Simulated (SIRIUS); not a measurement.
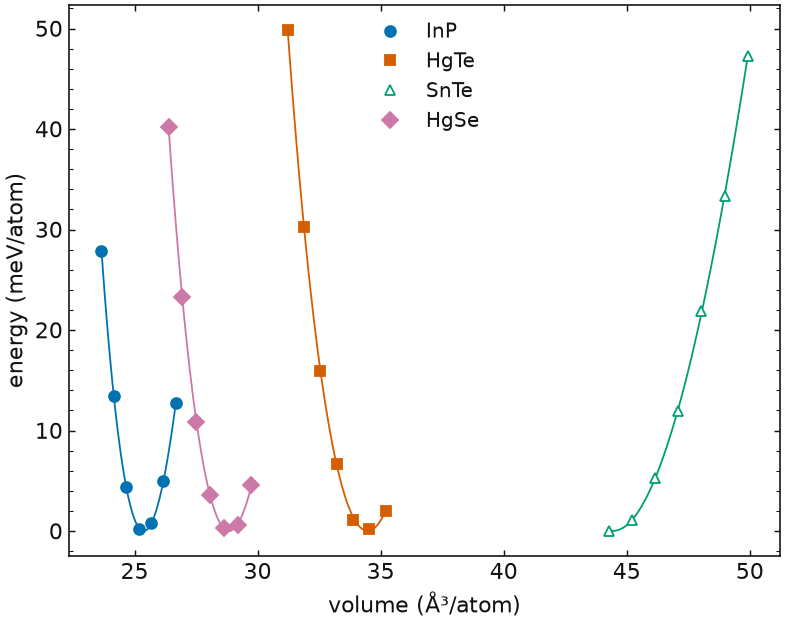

The plot gives the computed energy against volume, with one curve for each compound, for HgSe, HgTe, InP and SnTe (all in space group F-43m (No. 216)).

Method: all-electron LAPW DFT, no spin polarisation; energies at scaled volumes of the given cell, shape and fractions fixed, counted from the fit's minimum, third-order Birch-Murnaghan fit (SIRIUS 7.12.0). Level: PBEsol.

occupations Fermi–Dirac; smearing width 0.05 eV; potentials all electron FP LAPW.

Settings that differ: InP: k mesh 8×8×8; HgTe: k mesh 7×7×7; SnTe: k mesh 7×7×7; HgSe: k mesh 8×8×8.

> Order the curves by fitted equilibrium volume, smallest first.

InP 25.372, HgSe 28.839, HgTe 34.471, SnTe 44.447 Å³/atom.

> Order the curves by fitted bulk modulus, smallest first.

SnTe 27.2, HgTe 42.5, HgSe 53.0, InP 67.2 GPa.

Keep in mind: spin-orbit coupling left out, heavy elements (HgTe, HgSe).

The computed values:

InP:
```tsv
volume (Å³/atom)	energy (meV/atom)
23.66	27.87
24.16	13.48
24.66	4.38
25.17	0.20
25.67	0.81
26.17	5.02
26.68	12.70
```

HgTe:
```tsv
volume (Å³/atom)	energy (meV/atom)
31.22	49.89
31.89	30.22
32.55	15.96
33.22	6.72
33.88	1.13
34.54	0.21
35.21	1.95
```

SnTe:
```tsv
volume (Å³/atom)	energy (meV/atom)
44.27	0.05
45.21	1.09
46.15	5.31
47.09	11.91
48.03	21.88
48.97	33.37
49.92	47.31
```

HgSe:
```tsv
volume (Å³/atom)	energy (meV/atom)
26.38	40.17
26.94	23.25
27.51	10.85
28.07	3.62
28.63	0.35
29.19	0.63
29.75	4.54
```

Timing: 4 timed runs behind this (PBEsol equation of state; inputs of 2 atoms) needed 5.3 to 11 min of wall time each, on one thread of Arm Neoverse V2 or Intel Xeon Platinum 8488C (Sapphire Rapids). The hosts were shared, so the times are rough.
